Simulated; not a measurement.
**Sn2Ir: a changed input and its effect**

System: Sn2Ir (Fm-3m, 3 atoms in the cell).
Method of the first run: DFT PBE, scalar-relativistic, plane waves, PAW, no spin polarisation.

The structure derives from an entry of the Crystallography Open Database. Text and figures count atoms from 1; the logs count them from 0 in places.

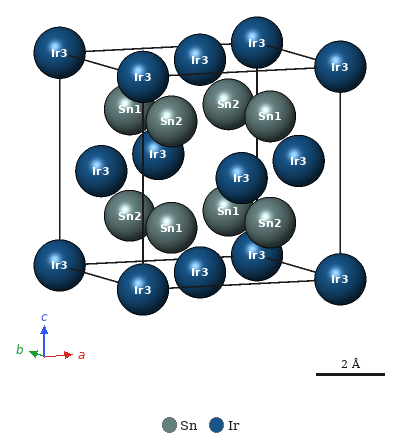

**Figure 1.** The structure (spheres-only view of the cell 4 times as large as that of the calculation, set on its symmetry axes, seen slightly off an axis; atoms are numbered from 1 in the order of the input).

### Input file, the first run
```yaml
crystal:
  lattice:
    - [0.0, 3.169, 3.169]
    - [3.169, 0.0, 3.169]
    - [3.169, 3.169, 0.0]
  atoms:
    - { symbol: Sn, position: [0.25, 0.25, 0.25] }
    - { symbol: Sn, position: [0.75, 0.75, 0.75] }
    - { symbol: Ir, position: [0.0, 0.0, 0.0] }
basis:
  ecutwfc: 420
kpoints:
  mp_grid: { grid: [6, 6, 6] }
hamiltonian:
  xc: pbe
scf:
  occupations: { method: gaussian, width: 0.1 }
output:
  forces: true
  stress: true
  eigenvalues: true
```

Command:
```bash
dft run input.yaml --threads 1 --pin off --max-ram 1331MiB --backend cpu --events-out ev --progress --plain --runs-dir out
```

Hardware: 1 thread of an x86-64 CPU, shared host.

### Output, shortened to warnings, some set-up lines, iterations and results (the first run)
```
Basis set: ecut = 420 eV, 1243 PW (Γ), exchange–correlation on 60×60×60 points (8 copies of the dense FFT grid, shifted against one another)
Symmetry: 48 space group operations
k-points: 16 of 216
Initial density: superposition of atomic densities (neutral atoms: chi_scale 0, normalization atom), corrected by the library's trained network
[...]
SCF iter   1: F=—  HF=-23984.494893 eV  |F-HF|=—  |Δ(HF+E_count)|=         —  Δρ=2.34e-3  dr2=3.45e-3  ethr=1.77e-3  ⟨swp⟩=5.7  Hψ=1792  notcnv=0
SCF iter   2: F=—  HF=-23984.495372 eV  |F-HF|=—  |Δ(HF+E_count)|=   4.78e-4  Δρ=9.29e-4  dr2=4.19e-4  ethr=7.66e-6  ⟨swp⟩=2.2  Hψ=904  notcnv=0
SCF iter   3: F=—  HF=-23984.495279 eV  |F-HF|=—  |Δ(HF+E_count)|=   9.33e-5  Δρ=2.48e-4  dr2=4.25e-5  ethr=9.30e-7  ⟨swp⟩=2.0  Hψ=782  notcnv=0
SCF iter   4: F=—  HF=-23984.495274 eV  |F-HF|=—  |Δ(HF+E_count)|=   5.03e-6  Δρ=7.11e-5  dr2=5.12e-6  ethr=9.45e-8  ⟨swp⟩=2.0  Hψ=711  notcnv=0
SCF iter   5: F=-23984.495273 eV  HF=-23984.495273 eV  |F-HF|=6.56e-8  |Δ(HF+E_count)|=   2.65e-7  Δρ=1.66e-5  dr2=9.78e-8  ethr=1.14e-8  ⟨swp⟩=2.0  Hψ=549  notcnv=0
SCF iter   6: F=-23984.495273 eV  HF=-23984.495273 eV  |F-HF|=6.26e-10  |Δ(HF+E_count)|=   3.27e-8  Δρ=2.38e-6  dr2=3.03e-9  ethr=2.17e-10  ⟨swp⟩=4.7  Hψ=1890  notcnv=0
SCF 1 converged in 6 iterations: F = -23984.495273 eV  dr2 = 3.03e-9
SCF converged after 6 iterations
Free energy (F): -23984.495273 eV
Harris-Foulkes:  -23984.495273 eV  (|F-HF|=6.26e-10)
Internal energy: -23984.483150 eV  (E = F + TS)
E sigma→0 (E₀):  -23984.489212 eV
Entropy (-TS):   -0.012123 eV (-4.041 meV/atom)
Fermi energy:    14.857300 eV
--- Per-component energies (eV) ---
  E_band       = -301.427595
  E_kinetic    = 1002.965644
  E_local      = -3255.945148  (includes V_loc(G=0)·N_el)
  E_nonlocal   = 10.614742
  E_hartree    = 1693.996609
  E_xc         = -1033.490078
  E_vxc        = -493.413477  (∫ρ·V_xc dr)
  E_paw        = -17503.258743  (= ΣΔE_a)
  E_vpaw       = -953.641947  (= ΣTr[D̂ρ^β])
  E_aug_tail   = 0.000063  (compensation charges beyond the density's cutoff)
  E_ewald      = -4899.366238
  E_smearing   = -0.012123  (= −TS)
  E_closure    = -0.000000  (closes the sum)
  Σ components = -23984.495273   (vs F -23984.495273, Δ=0.00e0)
--- Forces (eV/Å), atoms counted from 1 ---
  atom   1  Sn     0.00000000    -0.00000000     0.00000000
  atom   2  Sn     0.00000000     0.00000000    -0.00000000
  atom   3  Ir    -0.00000000     0.00000000    -0.00000000
  max |Σ_I F_I| component: 2.78e-17 eV/Å
--- Stress (GPa, compression-positive) ---
        5.554291       0.000000      -0.000000
        0.000000       5.554291       0.000000
       -0.000000      -0.000000       5.554291
  P = ⅓ Tr σ = 5.5543 GPa (55.543 kbar)
```

For the second run the input was changed thus:
```diff
-    - [0.0, 3.169, 3.169]
-    - [3.169, 0.0, 3.169]
-    - [3.169, 3.169, 0.0]
+    - [0.0, 3.09075739, 3.09075739]
+    - [3.09075739, 0.0, 3.09075739]
+    - [3.21751739, 3.21751739, -0.12676]
-    - { symbol: Sn, position: [0.25, 0.25, 0.25] }
-    - { symbol: Sn, position: [0.75, 0.75, 0.75] }
+    - { symbol: Sn, position: [0.2221084419, 0.2221084419, 0.3336746743] }
+    - { symbol: Sn, position: [0.7778915581, 0.7778915581, 0.6663253257] }
-  mp_grid: { grid: [6, 6, 6] }
+  mp_grid: { grid: [12, 12, 10] }
```

How does the second run compare with the first run?

With the same functional and potentials, the second run lies 340.3 meV per atom higher (other lines of the input change too). The pressure goes from 5.55 to 14.06 GPa. The largest force goes from 0.000 to 3.907 eV/Å. The volume per atom goes from 21.22 to 20.89 Å³. The number of SCF iterations is the same. The irreducible k-points go from 16 to 398. The plane waves at Γ go from 1243 to 1267.

### Output, shortened to warnings, some set-up lines, iterations and results (the second run)
```
Warning: crystal.symmetry: narrowed to the stabiliser of the k-point mesh — unitary ops 12 → 4; excluded 8 operations that carry a point of the 12×12×10 mesh (shift [0, 0, 0]) off the mesh (the run samples exactly the mesh kpoints.mp_grid names, as under crystal.symmetry.detect: false, and its converged state has the mesh's symmetry, not the crystal's; ε∞, the Born charges and the force constants …
Basis set: ecut = 420 eV, 1267 PW (Γ), exchange–correlation on 60×60×64 points (8 copies of the dense FFT grid, shifted against one another)
Symmetry: 4 space group operations
k-points: 398 of 1440
Initial density: superposition of atomic densities (neutral atoms: chi_scale 0, normalization atom), corrected by the library's trained network
[...]
SCF iter   1: F=—  HF=-23983.473734 eV  |F-HF|=—  |Δ(HF+E_count)|=         —  Δρ=2.46e-3  dr2=2.04e-3  ethr=1.77e-3  ⟨swp⟩=6.0  Hψ=46252  notcnv=0
SCF iter   2: F=—  HF=-23983.474620 eV  |F-HF|=—  |Δ(HF+E_count)|=   8.86e-4  Δρ=1.21e-3  dr2=1.26e-3  ethr=4.53e-6  ⟨swp⟩=2.0  Hψ=22516  notcnv=0
SCF iter   3: F=—  HF=-23983.474388 eV  |F-HF|=—  |Δ(HF+E_count)|=   2.32e-4  Δρ=3.41e-4  dr2=9.81e-5  ethr=2.80e-6  ⟨swp⟩=2.0  Hψ=19191  notcnv=0
SCF iter   4: F=—  HF=-23983.474379 eV  |F-HF|=—  |Δ(HF+E_count)|=   9.20e-6  Δρ=7.19e-5  dr2=4.18e-6  ethr=2.18e-7  ⟨swp⟩=2.0  Hψ=12913  notcnv=0
SCF iter   5: F=-23983.474379 eV  HF=-23983.474379 eV  |F-HF|=5.33e-8  |Δ(HF+E_count)|=   3.59e-7  Δρ=1.17e-5  dr2=9.81e-8  ethr=9.29e-9  ⟨swp⟩=3.0  Hψ=19312  notcnv=0
SCF iter   6: F=-23983.474379 eV  HF=-23983.474379 eV  |F-HF|=1.58e-9  |Δ(HF+E_count)|=  2.18e-11  Δρ=2.03e-6  dr2=1.77e-9  ethr=2.18e-10  ⟨swp⟩=4.1  Hψ=44656  notcnv=0
SCF 1 converged in 6 iterations: F = -23983.474379 eV  dr2 = 1.77e-9
SCF converged after 6 iterations
Free energy (F): -23983.474379 eV
Harris-Foulkes:  -23983.474379 eV  (|F-HF|=1.58e-9)
Internal energy: -23983.469454 eV  (E = F + TS)
E sigma→0 (E₀):  -23983.471917 eV
Entropy (-TS):   -0.004924 eV (-1.641 meV/atom)
Fermi energy:    15.190871 eV
--- Per-component energies (eV) ---
  E_band       = -293.258244
  E_kinetic    = 1006.602633
  E_local      = -3281.257274  (includes V_loc(G=0)·N_el)
  E_nonlocal   = 11.263647
  E_hartree    = 1709.726096
  E_xc         = -1034.530972
  E_vxc        = -494.833244  (∫ρ·V_xc dr)
  E_paw        = -17503.866969  (= ΣΔE_a)
  E_vpaw       = -954.484621  (= ΣTr[D̂ρ^β])
  E_aug_tail   = 0.000060  (compensation charges beyond the density's cutoff)
  E_ewald      = -4891.406677
  E_smearing   = -0.004924  (= −TS)
  E_closure    = 0.000000  (closes the sum)
  Σ components = -23983.474379   (vs F -23983.474379, Δ=0.00e0)
--- Forces (eV/Å), atoms counted from 1 ---
  atom   1  Sn    -2.25749457    -2.25749457     2.25228548
  atom   2  Sn     2.25749457     2.25749457    -2.25228548
  atom   3  Ir    -0.00000000     0.00000000     0.00000000
  max |Σ_I F_I| component: 4.44e-16 eV/Å
--- Stress (GPa, compression-positive) ---
       14.047646       5.505986      -5.508319
        5.505986      14.047646      -5.508319
       -5.508319      -5.508319      14.078521
  P = ⅓ Tr σ = 14.0579 GPa (140.579 kbar)
```

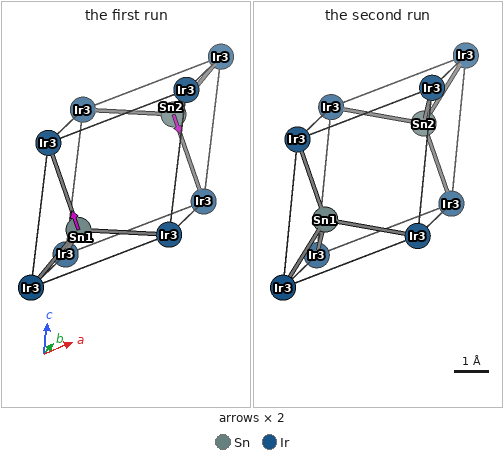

**Figure 2.** The two input geometries at one scale (ball-and-stick view of the cell of the calculation, seen slightly off an axis). The pink arrows on the first give the shifts of the atoms relative to the cell, with their mean removed, magnified 2 times. The largest moves relative to the cell, 0.32 Å, are those of Sn1 and Sn2. Ir stays in place. (The mean shift of all atoms is removed.) Cell: a = b 4.482 → 4.371 Å (−2.5 %), c 4.482 → 4.552 Å (+1.6 %), α 60.0° → 61.3°, β 60.0° → 61.3°. Volume −1.5 %. Among the contacts that change: Sn1–Sn2 3.169 → 2.821 Å, Sn1–Ir3 2.744 → 2.524 Å.

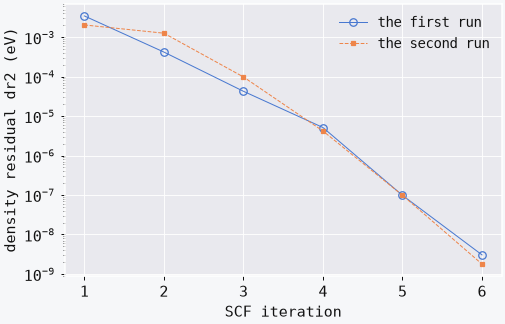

**Figure 3.** Convergence of the two runs: density residual dr2 against the SCF iteration. The first run takes 6 iterations in all, and the second run takes 6.

### The two runs side by side

```csv
quantity,the first run,the second run
outcome,converged,converged
free energy per atom (eV),−7994.8318,−7994.4915
"energy per atom, smearing taken to zero (eV)",−7994.8297,−7994.4906
gap on the mesh (eV),0.00,0.00
pressure (GPa),5.55,14.06
volume per atom (Å³),21.22,20.89
largest force (eV/Å),0.000,3.907
SCF iterations,6,6
irreducible k-points,16,398
plane waves at Γ,1243,1267
wall time (shared host),4.7 s,68 s
```

For both runs: Spin–orbit coupling is left out, which matters for Ir. For the first run: The cell is under a pressure of 5.6 GPa at this level, so it is not at its volume of zero pressure. For the second run: Warnings: the k-point mesh lowers the symmetry that the run can use. The cell is under a pressure of 14.1 GPa at this level, so it is not at its volume of zero pressure.
